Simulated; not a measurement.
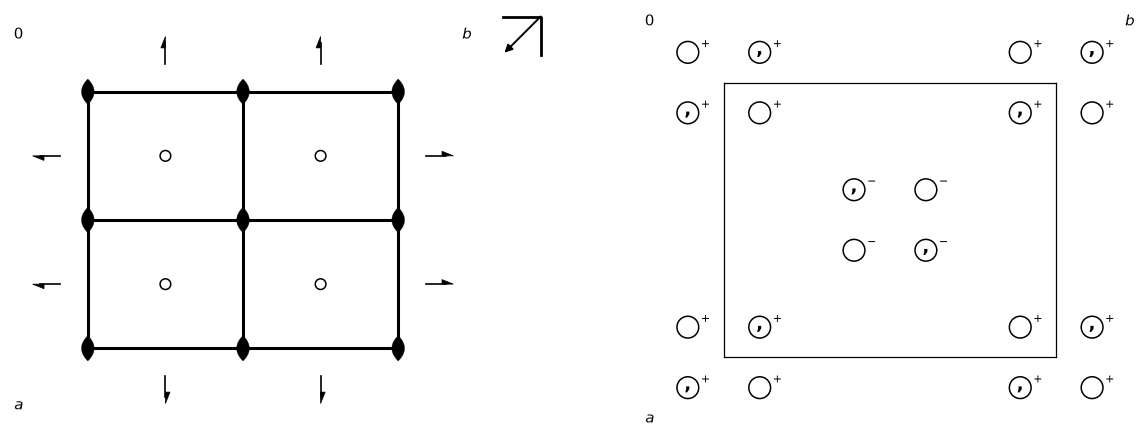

Symmetry elements (left) and general positions (right) of a space group, projected down c, computed from the operations of a computed or model structure of composition TiNCl.

Graphical symbols as in the International Tables (origin upper left, heights as fractions; handed screw axes are marked by their printed symbols).

A circle is a general position, a comma marks the mirror image, + and − with a fraction give the height (along the projection axis: ½+ is ½ plus the coordinate, − is its negative), and a split circle stands for two positions above each other.

> Identify the space group.

Pmmn (No. 59, origin choice 1); primitive orthorhombic, point group mmm, 8 general positions a cell.

> List the elements shown.

2 axes along c at (0, 0), (0, 1/2), (1/2, 0), (1/2, 1/2); inversion centres at (1/4, 1/4), (1/4, 3/4), (3/4, 1/4), (3/4, 3/4); mirror planes normal to a, at x = 0, 1/2; mirror planes normal to b, at y = 0, 1/2; an n glide plane normal to c at height 0; 2₁ axes along a at height 0; 2₁ axes along b at height 0. Heights repeat every half period; positions are (a, b) fractions, modulo 1.

> Write the general positions (in any order).

x, y, z; −x, −y, z; x+1/2, −y+1/2, −z; −x+1/2, y+1/2, −z; −x+1/2, −y+1/2, −z; x+1/2, y+1/2, −z; −x, y, z; x, −y, z

The PBE-D3(BJ) relaxation behind this (6 atoms in its input) took 28 s of wall time on 2 threads of AMD EPYC 7R13 (Zen 3), with a peak memory of 0.61 GiB. Command: `dft run input.yaml --threads 2 --pin off --max-ram 18432MiB --backend cpu --events-out ev --progress --plain --runs-dir out`. The host was shared, and the program was a development build.
